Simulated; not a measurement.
## Two runs on NiPt

System: NiPt (R-3m, 2 atoms in the cell).
Method of the first run: Kohn-Sham DFT of a periodic cell, LDA, built-in PAW, spin-polarised.

The structure derives from a Materials Project entry. Text and figures count atoms from 1; the logs count them from 0 in places.

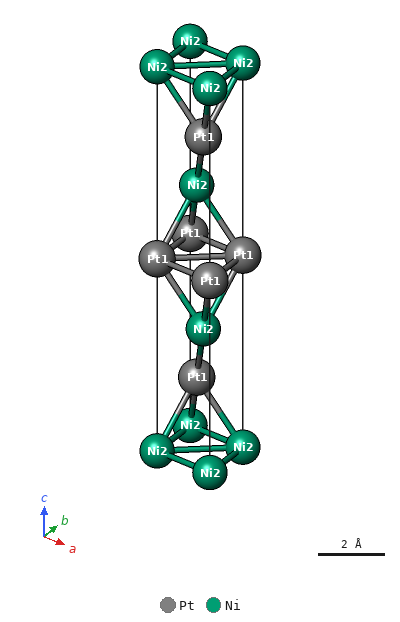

Fig. 1: The structure as given in the input (ball-and-stick view of the cell 3 times as large as that of the calculation, set on its symmetry axes, seen slightly off an axis; atoms are numbered from 1 in the order of the input).

The input, the first run:
```yaml
crystal:
  lattice:
    - [1.3259676024, 0.7655477522, 4.143301828]
    - [-1.3259676024, 0.7655477522, 4.143301828]
    - [0.0, -1.5310955044, 4.143301828]
  atoms:
    - { symbol: Pt, position: [0.5, 0.5, 0.5] }
    - { symbol: Ni, position: [0.0, 0.0, 0.0], spin: 1.0 }
hamiltonian:
  xc: lda
  pseudopotentials: { kind: paw }
magnetization:
  spin_polarized: true
kpoints:
  mp_grid: { grid: [11, 11, 11] }
scf:
  occupations: { method: fermi_dirac, width: 0.05 }
output:
  forces: true
  stress: true
  eigenvalues: true
```

Launched with:
```bash
dft run input.yaml --threads 2 --pin off --max-ram 5632MiB --backend cpu --events-out ev --progress --plain --runs-dir out
```

Hardware: 2 threads of Intel Xeon (Granite Rapids), 64 GiB of memory available, shared host.

Output, shortened to warnings, some set-up lines, iterations and results (the first run):
```
Basis set: ecut = 420 eV, 511 PW (Γ), FFT grids on a1−a3, a2−a3, a3
Symmetry: 12 space group operations
k-points: 146 of 1331
Initial density: superposition of atomic densities (chi_scale 0.1, normalization cell)
[...]
SCF iter   1: F=—  HF=-18017.565216 eV  |F-HF|=—  |Δ(HF+E_count)|=         —  Δρ=9.94e-2 (↑7.14e-2 ↓9.94e-2)  dr2=7.03e0  dr2_m=7.27e-1  M=0.408 μB ∫|m|=0.425 μB  β_m=0.30  …
SCF iter   2: F=—  HF=-18017.899372 eV  |F-HF|=—  |Δ(HF+E_count)|=   3.34e-1  Δρ=5.95e-2 (↑3.92e-2 ↓5.95e-2)  dr2=2.88e0  dr2_m=2.11e-1  M=0.530 μB ∫|m|=0.554 μB  β_m=0.51  …
SCF iter   3: F=—  HF=-18018.499752 eV  |F-HF|=—  |Δ(HF+E_count)|=   6.00e-1  Δρ=4.51e-2 (↑2.61e-2 ↓4.51e-2)  dr2=4.02e-1  dr2_m=2.38e-1  M=0.993 μB ∫|m|=1.043 μB  β_m=0.50  …
SCF iter   4: F=—  HF=-18018.424612 eV  |F-HF|=—  |Δ(HF+E_count)|=   7.51e-2  Δρ=2.45e-2 (↑2.45e-2 ↓1.08e-2)  dr2=1.76e-1  dr2_m=1.49e-2  M=0.918 μB ∫|m|=0.967 μB  β_m=0.42  …
SCF iter   5: F=—  HF=-18018.415152 eV  |F-HF|=—  |Δ(HF+E_count)|=   9.46e-3  Δρ=1.04e-2 (↑7.00e-3 ↓1.04e-2)  dr2=1.82e-2  dr2_m=1.48e-2  M=0.982 μB ∫|m|=1.040 μB  β_m=0.46  …
[... 5 lines ...]
SCF iter  11: F=—  HF=-18018.440939 eV  |F-HF|=—  |Δ(HF+E_count)|=   1.48e-7  Δρ=1.33e-5 (↑3.33e-6 ↓1.33e-5)  dr2=2.65e-8  dr2_m=1.15e-8  M=0.947 μB ∫|m|=1.011 μB  β_m=0.71  …
SCF iter  12: F=—  HF=-18018.440939 eV  |F-HF|=—  |Δ(HF+E_count)|=   2.55e-9  Δρ=2.29e-5 (↑6.70e-6 ↓2.29e-5)  dr2=1.36e-7  dr2_m=3.71e-8  M=0.947 μB ∫|m|=1.011 μB  β_m=0.71  …
SCF iter  13: F=—  HF=-18018.440939 eV  |F-HF|=—  |Δ(HF+E_count)|=   2.22e-9  Δρ=9.80e-6 (↑1.57e-6 ↓9.80e-6)  dr2=2.08e-8  dr2_m=5.70e-9  M=0.947 μB ∫|m|=1.011 μB  β_m=0.78  …
SCF iter  14: F=-18018.440939 eV  HF=-18018.440939 eV  |F-HF|=2.13e-9  |Δ(HF+E_count)|=   1.57e-9  Δρ=2.67e-6 (↑5.91e-7 ↓2.67e-6)  dr2=2.25e-9  dr2_m=2.71e-10  M=0.947 μB …
SCF 1 converged in 14 iterations: F = -18018.440939 eV  dr2 = 2.25e-9
SCF converged after 14 iterations
Magnetization: 0.9467 μB (18.4734 up, 17.5266 down)
Absolute magnetization: 1.0118 μB (∫|ρ↑−ρ↓|, with the PAW one-centre terms)
Spin contamination: 0.0091 ħ² per cell (⟨S²⟩ above its minimum at these occupations)
Per-site moments (μB) at R_I (Å): [(0.23273434772921492, 1.062617210287545), (0.7384126134704218, 1.062617210287545)]
Free energy (F): -18018.440939 eV
Harris-Foulkes:  -18018.440939 eV  (|F-HF|=2.13e-9)
Internal energy: -18018.414673 eV  (E = F + TS)
E sigma→0 (E₀):  -18018.427806 eV
Entropy (-TS):   -0.026265 eV (-13.133 meV/atom)
Fermi energy:    21.670418 eV
--- Per-component energies (eV) ---
  E_band       = -382.500319
  E_kinetic    = 924.040205
  E_local      = -4914.266421  (includes V_loc(G=0)·N_el)
  E_nonlocal   = 847.459467
  E_hartree    = 1999.004280
  E_xc         = -346.162786
  E_vxc        = -413.774887  (∫ρ·V_xc dr)
  E_paw        = -10742.636187  (= ΣΔE_a)
  E_vpaw       = -823.970286  (= ΣTr[D̂ρ^β])
  E_aug_tail   = 0.000571  (compensation charges beyond the density's cutoff)
  E_ewald      = -5786.751793
  E_core_change = 0.897990  (= ΣΔE_core)
  E_smearing   = -0.026265  (= −TS)
  E_closure    = -0.000000  (closes the sum)
  Σ components = -18018.440939   (vs F -18018.440939, Δ=0.00e0)
--- Forces (eV/Å), atoms counted from 1 ---
  atom   1  Pt     0.00000000    -0.00000000     0.00000000
  atom   2  Ni     0.00000000     0.00000000    -0.00000000
  max |Σ_I F_I| component: 6.31e-29 eV/Å
--- Stress (GPa, compression-positive) ---
        2.113122       0.000000      -0.000000
        0.000000       2.113122      -0.000000
       -0.000000      -0.000000       0.513882
  P = ⅓ Tr σ = 1.5800 GPa (15.800 kbar)
```

The second run used a changed input.

The two runs side by side:

```csv
quantity,the first run,the second run
outcome,converged,converged
free energy per atom (eV),−9009.2205,−9191.1273
"energy per atom, smearing taken to zero (eV)",−9009.2139,−9191.1253
gap on the mesh (eV),0.00,0.00
net moment of the cell (μB),0.95,1.09
absolute moment of the cell (μB),1.01,1.30
pressure (GPa),1.58,15.44
largest force (eV/Å),0.000,0.000
SCF iterations,14,17
irreducible k-points,146,146
plane waves at Γ,511,645
wall time (shared host),5.1 s,12 s
```

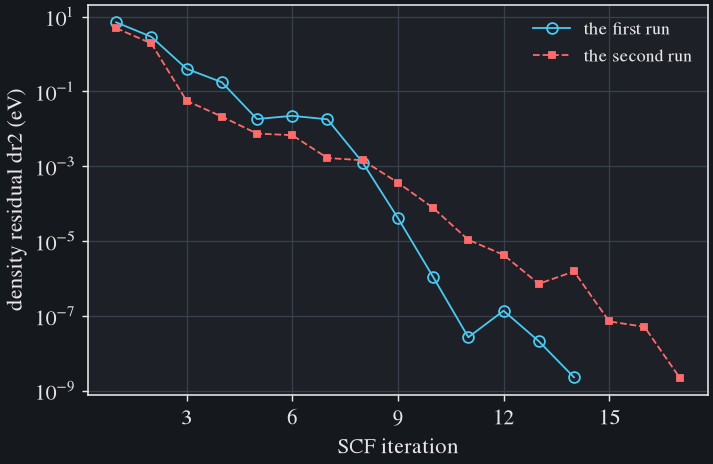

Fig. 2: Convergence of the two runs: density residual dr2 against the SCF iteration. The first run takes 14 iterations in all, and the second run takes 17.

Which change of the input explains these differences?

The change (lines with − go, lines with + come):
```diff
-  xc: lda
+  xc: r2scan
```

The total energies belong to different methods, so their difference says nothing on which is more stable or more accurate. The net moment of the cell goes from 0.95 to 1.09 μB. The pressure goes from 1.58 to 15.44 GPa. The functional changes from LDA to r2SCAN. The SCF takes 17 iterations against 14. The default cutoff goes from 420 to 500 eV with the change. The plane waves at Γ go from 511 to 645. On the same kind of shared host the second run took about 2.3 times as long.

Output, shortened to warnings, some set-up lines, iterations and results (the second run):
```
Basis set: ecut = 500 eV, 645 PW (Γ), FFT grids on a1−a3, a2−a3, a3, exchange–correlation on 80×80×144 points (64 copies of the dense FFT grid, shifted against one another)
Symmetry: 12 space group operations
k-points: 146 of 1331
Initial density: superposition of atomic densities (chi_scale 0.1, normalization cell)
[...]
SCF iter   1: F=—  HF=-18380.850213 eV  |F-HF|=—  |Δ(HF+E_count)|=         —  Δρ=6.56e-2 (↑4.94e-2 ↓6.56e-2)  dr2=4.91e0  dr2_τ=4.39e-2  dr2_m=3.39e-2  M=0.993 μB ∫|m|=1.068 …
SCF iter   2: F=—  HF=-18381.503542 eV  |F-HF|=—  |Δ(HF+E_count)|=   6.53e-1  Δρ=3.78e-2 (↑3.30e-2 ↓3.78e-2)  dr2=1.92e0  dr2_τ=1.21e-2  dr2_m=1.20e-2  M=1.089 μB ∫|m|=1.221 …
SCF iter   3: F=—  HF=-18382.137183 eV  |F-HF|=—  |Δ(HF+E_count)|=   6.34e-1  Δρ=1.18e-2 (↑1.18e-2 ↓1.10e-2)  dr2=5.60e-2  dr2_τ=1.78e-3  dr2_m=9.17e-3  M=1.097 μB ∫|m|=1.301 …
SCF iter   4: F=—  HF=-18382.189029 eV  |F-HF|=—  |Δ(HF+E_count)|=         —  Δρ=8.15e-3 (↑6.65e-3 ↓8.15e-3)  dr2=2.12e-2  dr2_τ=4.90e-4  dr2_m=9.97e-4  M=1.085 μB ∫|m|=1.283 …
SCF iter   5: F=—  HF=-18382.207186 eV  |F-HF|=—  |Δ(HF+E_count)|=   1.82e-2  Δρ=7.02e-3 (↑4.66e-3 ↓7.02e-3)  dr2=7.42e-3  dr2_τ=2.78e-4  dr2_m=7.84e-4  M=1.085 μB ∫|m|=1.281 …
[... 8 lines ...]
SCF iter  14: F=—  HF=-18382.254685 eV  |F-HF|=—  |Δ(HF+E_count)|=   2.03e-5  Δρ=9.22e-5 (↑1.89e-5 ↓9.22e-5)  dr2=1.53e-6  dr2_τ=1.17e-8  dr2_m=5.52e-7  M=1.094 μB ∫|m|=1.300 …
SCF iter  15: F=—  HF=-18382.254688 eV  |F-HF|=—  |Δ(HF+E_count)|=   3.50e-6  Δρ=2.23e-5 (↑1.68e-5 ↓2.23e-5)  dr2=7.04e-8  dr2_τ=2.46e-9  dr2_m=3.97e-8  M=1.094 μB ∫|m|=1.300 …
SCF iter  16: F=—  HF=-18382.254689 eV  |F-HF|=—  |Δ(HF+E_count)|=   7.39e-7  Δρ=1.81e-5 (↑5.01e-6 ↓1.81e-5)  dr2=5.04e-8  dr2_τ=5.77e-10  dr2_m=1.58e-8  M=1.094 μB …
SCF iter  17: F=-18382.254689 eV  HF=-18382.254689 eV  |F-HF|=2.51e-8  |Δ(HF+E_count)|=   1.20e-7  Δρ=3.40e-6 (↑2.64e-6 ↓3.40e-6)  dr2=2.21e-9  dr2_τ=2.98e-11  dr2_m=4.57e-10 …
SCF 1 converged in 17 iterations: F = -18382.254689 eV  dr2 = 2.21e-9
this state was not tested for a lower state beside it, because the mixer in use, unlike msr1, does not test its closes by its own steps (another_mixer; see scf.mixing.algorithm and scf.lower_state_search)
SCF converged after 17 iterations
Magnetization: 1.0936 μB (18.5468 up, 17.4532 down)
Absolute magnetization: 1.3018 μB (∫|ρ↑−ρ↓|, with the PAW one-centre terms)
Spin contamination: 0.0485 ħ² per cell (⟨S²⟩ above its minimum at these occupations)
Per-site moments (μB) at R_I (Å): [(0.20933145561232303, 1.062617210287545), (0.9706472365309383, 1.062617210287545)]
Free energy (F): -18382.254689 eV
Harris-Foulkes:  -18382.254689 eV  (|F-HF|=2.51e-8)
Internal energy: -18382.246412 eV  (E = F + TS)
E sigma→0 (E₀):  -18382.250551 eV
Entropy (-TS):   -0.008277 eV (-4.138 meV/atom)
Fermi energy:    21.976669 eV
--- Per-component energies (eV) ---
  E_band       = -417.042991
  E_kinetic    = 922.657883
  E_local      = -4915.564472  (includes V_loc(G=0)·N_el)
  E_nonlocal   = 845.166762
  E_hartree    = 2009.699854
  E_xc         = -330.187227
  E_vxc        = -456.188235  (∫ρ·V_xc dr)
  E_paw        = -11126.736219  (= ΣΔE_a)
  E_vpaw       = -862.714499  (= ΣTr[D̂ρ^β])
  E_aug_tail   = 0.000363  (compensation charges beyond the density's cutoff)
  E_vtau       = 30.197316  (kinetic-family band-sum trace: ∫τ·v_τ [+ j·A + Jᵃ·Aᵃ] dr)
  E_ewald      = -5786.751793
  E_core_change = -0.531563  (= ΣΔE_core)
  E_smearing   = -0.008277  (= −TS)
  E_closure    = 0.000000  (closes the sum)
  Σ components = -18382.254689   (vs F -18382.254689, Δ=0.00e0)
--- Forces (eV/Å), atoms counted from 1 ---
  atom   1  Pt    -0.00000000     0.00000000     0.00000000
  atom   2  Ni     0.00000000    -0.00000000    -0.00000000
  max |Σ_I F_I| component: 6.31e-29 eV/Å
--- Stress (GPa, compression-positive) ---
       15.566629       0.000000      -0.000000
        0.000000      15.566629      -0.000000
        0.000000      -0.000000      15.199780
  P = ⅓ Tr σ = 15.4443 GPa (154.443 kbar)
```

For both runs: Spin–orbit coupling is left out, which matters for Pt. For the second run: Warnings: the state was not tested for a lower one. Points of doubt noted for this run: state may lie high. The cell is under a pressure of 15.4 GPa at this level, so it is not at its equilibrium volume.
